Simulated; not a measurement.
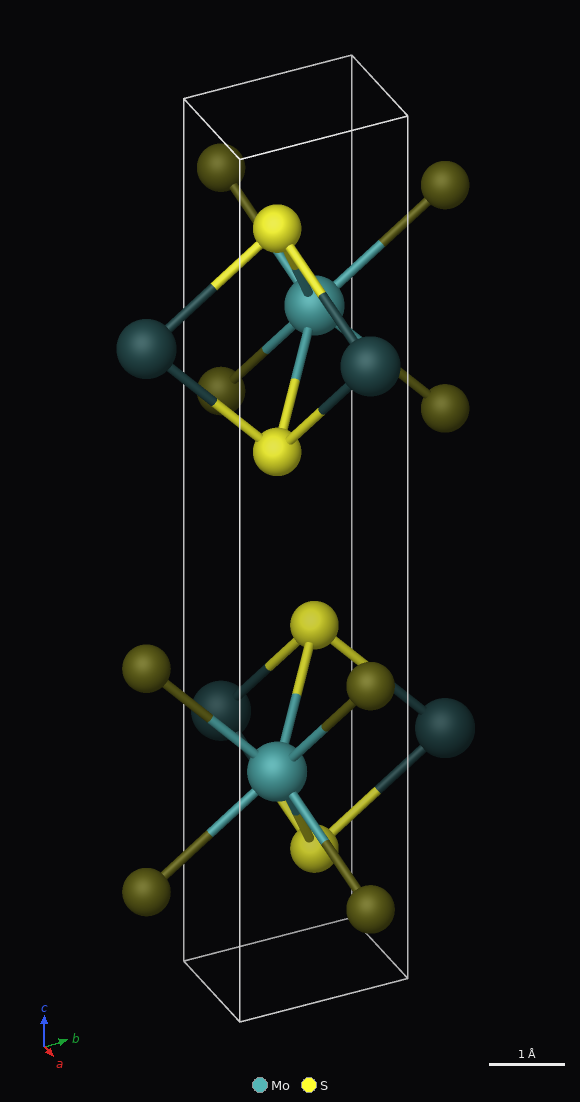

Ball-and-stick representation of a periodic structure, projected slightly off an axis. The unit cell is drawn as a box. Outside the box, the atoms bonded to those within are drawn, in fainter colours. Cell: a = 3.15 Å, b = 3.15 Å, c = 12.09 Å, α = 90.00°, β = 90.00°, γ = 120.00°.

Provenance: a structure listed in the Materials Project. Earlier steps of the study may have refined or changed the cell and positions. The program was used for an electronic-structure calculation on it.

Question: State composition, symmetry and coordination.

Answer: The material is MoS₂. Within 0.01 Å the space group is P6_3/mmc (No. 194), primitive hexagonal: 2H molybdenite (MoS₂) type. Content of the cell: 2 Mo, 4 S (Z = 2). Mo is coordinated by six S in a trigonal prismatic arrangement at about 2.4 Å. S is coordinated by three Mo in a trigonal pyramidal arrangement at about 2.4 Å. Some metal-metal contacts may not be counted. The contacts within bonding distance build MoS2 layers parallel to (001).

The numbers come from DFT LDA, scalar-relativistic, plane waves, PAW, using wavefunction cutoff 420 eV, k-point mesh 12×12×4, Gaussian smearing of 0.02 eV, no spin polarisation.

Question: Classify it as metallic or gapped, with the value.

Answer: A semiconductor at this level, with a gap of 0.71 eV, indirect.

Question: What charge does Bader's analysis assign to each element?

Answer: Mo +1.15 e; S -0.58 e.

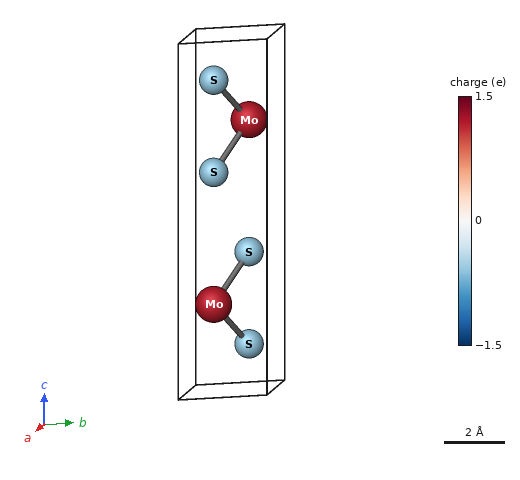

The atoms coloured by those charges. The run's cell of 6 atoms is drawn.

Question: Are forces and stress small enough to call this relaxed?

Answer: No. The largest force is 0.40 eV/Å, on S. The pressure is -3.9 GPa, so the cell would contract.

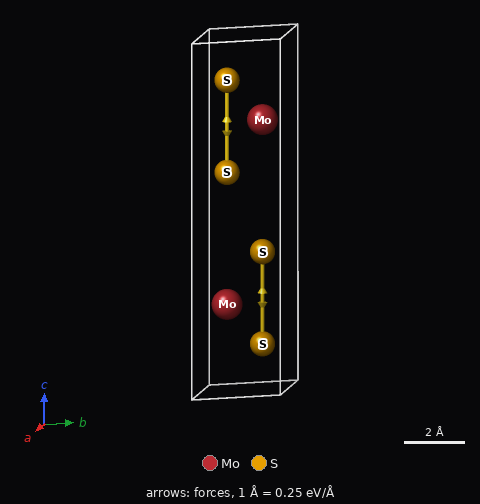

The forces as arrows. The run's cell of 6 atoms is drawn.

The LDA single point behind this (6 atoms in its input) needed 62 s of wall time on one thread of AMD EPYC 9R45 (Zen 5). Launch command: `dft run input.yaml --threads 1 --pin off --max-ram 2560MiB --backend cpu --events-out ev --progress --plain --runs-dir out`. The host was shared, and the program was a development build.
